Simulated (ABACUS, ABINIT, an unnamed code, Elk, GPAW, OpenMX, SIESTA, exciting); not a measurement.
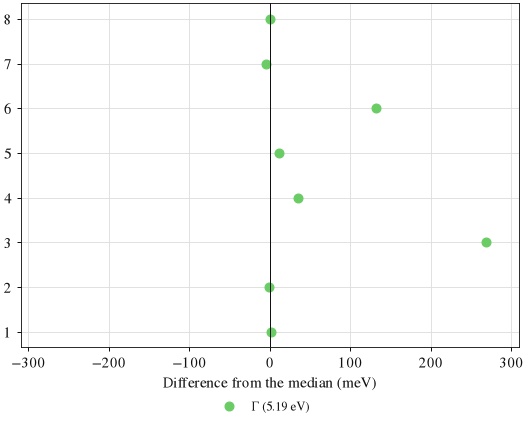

Lowest conduction level at Γ, counted from the valence-band top at Γ, for rocksalt KCl, space group Fm-3m (No. 225), 2 atoms in the primitive cell; cubic a = 6.293 Å. Eight programs ran PBE (no spin polarisation, no spin-orbit coupling) on the same cell and 7×7×7 k mesh. The plot shows each result less the median of the plane-wave and all-electron runs, which the legend gives.

The programs are ABACUS LCAO, ABINIT, the unnamed code, Elk, GPAW, OpenMX, SIESTA and exciting. Which number lies farthest out, and which program is it likely to be?

Number 3, off by +269 meV at Γ; it is OpenMX (local basis). The numbers: 1 GPAW; 2 the unnamed code; 3 OpenMX; 4 SIESTA; 5 exciting; 6 ABACUS LCAO; 7 ABINIT; 8 Elk.

The plane-wave and all-electron programs (Elk, the unnamed code, GPAW, exciting and ABINIT) agree within 17 meV at this point. OpenMX departs by +269 meV (at Γ), ABACUS LCAO departs by +133 meV (at Γ) and SIESTA departs by +35 meV (at Γ).

```csv
program,kind,valence electrons,Γ (eV)
GPAW,plane waves,16,5.192
unnamed code,plane waves,16,5.190
OpenMX,local basis,16,5.460
SIESTA,local basis,16,5.225
exciting,all-electron,–,5.202
ABACUS LCAO,local basis,16,5.323
ABINIT,plane waves,16,5.186
Elk,all-electron,–,5.190
```

Settings. GPAW PAW data sets (gpaw-data 1.2.1), 600 eV cutoff, Fermi-Dirac smearing of 0.05 eV (GPAW 26.7.0). unnamed-code NC with PseudoDojo standard (PBE files), 850 eV cutoff, tetrahedron occupations (unnamed code). OpenMX 2013 PBE set, K10.0-s3p2d1, Cl7.0-s2p2d1f1, grid cutoff 260 Ry, Fermi-Dirac smearing of 0.05 eV (OpenMX). PseudoDojo 0.4 standard (PBE files), Fermi-Dirac smearing of 0.05 eV (SIESTA). all-electron LAPW+lo, shipped species files, valence relativity iora*, Fermi-Dirac smearing of 0.05 eV (exciting sodium). PseudoDojo NC SR 0.4.1 PBE standard, DZP LCAO (the cutoffs set its grid) basis, Fermi-Dirac smearing of 0.05 eV (ABACUS 3.10.1). JTH PAW PBE v2.0, 680 eV cutoff, Fermi-Dirac smearing of 0.05 eV (ABINIT 10.8.3 (patched build)). all-electron APW+lo, Fermi-Dirac smearing of 0.05 eV (Elk 11.2.3 (patched build)).

LDA, GGA and most meta-GGA functionals understate gaps. OpenMX, ABACUS LCAO and SIESTA: the basis of atomic orbitals isn't converged, which shifts gaps and empty levels. ABACUS LCAO: the atomic orbitals were generated for these runs and aren't a published set.

Run times: PBE single point in the unnamed code, 1.6 s on one thread. The hosts were shared with other jobs. The unnamed code was a development build.
